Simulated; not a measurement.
System: PtSeS, space group P3m1 (No. 156).

Input of the run:
```
crystal:
  lattice:
    - [3.6419184823, 0.0, 0.0]
    - [-1.8209592412, 3.1539939242, 0.0]
    - [0.0, 0.0, 5.1720997165]
  atoms:
    - { symbol: Pt, position: [0.3333333333, 0.6666666667, 0.0079363626] }
    - { symbol: Se, position: [0.0, 0.0, 0.7517038543] }
    - { symbol: S, position: [0.6666666667, 0.3333333333, 0.2403597831] }
kpoints:
  mp_grid: { grid: [6, 6, 4] }
hamiltonian:
  xc: pbe
scf:
  occupations: { method: fixed }
dielectric: {}
```

Launched with:
```bash
dft run input.yaml --threads 2 --pin off --max-ram 2211MiB --backend cpu --events-out ev --progress --plain --runs-dir out
```

Calculation: Born effective charges by linear response at the zone centre, in units of the proton charge, Cartesian axes of the given cell; DFT, PBE, plane waves, PAW. Level: PBE, no spin polarisation.

| setting | value |
| --- | --- |
| periodic directions | 3 |
| potentials | PAW |
| wave cutoff | 420 eV |
| k mesh | 6×6×4 |

What does the calculation give for the mean Born effective charge of each atom? The cases: Pt; Se; S.

The largest in size is that of Pt, 1.94 e, and the charges add up to 0.00 e. Pt is the most anisotropic: its diagonal components run from −0.31 to 3.06 e.

| atom | mean Born effective charge (e) | Born charge xx (e) | Born charge zz (e) |
| --- | --- | --- | --- |
| Pt | 1.94 | 3.063 | −0.310 |
| Se | −0.31 | −0.807 | 0.671 |
| S | −1.62 | −2.256 | −0.361 |

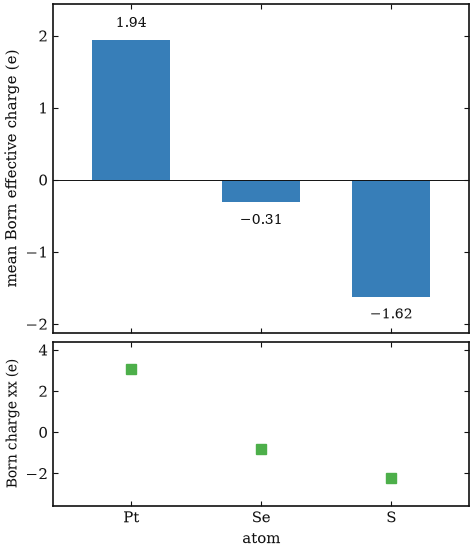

Keep in mind: response not fully shown to be converged on the k mesh.

Cost: the run behind this (3 atoms in its input) took 2.3 min of wall time on 2 threads of Intel Xeon Platinum 8488C (Sapphire Rapids). The host was shared, and the program was a development build.
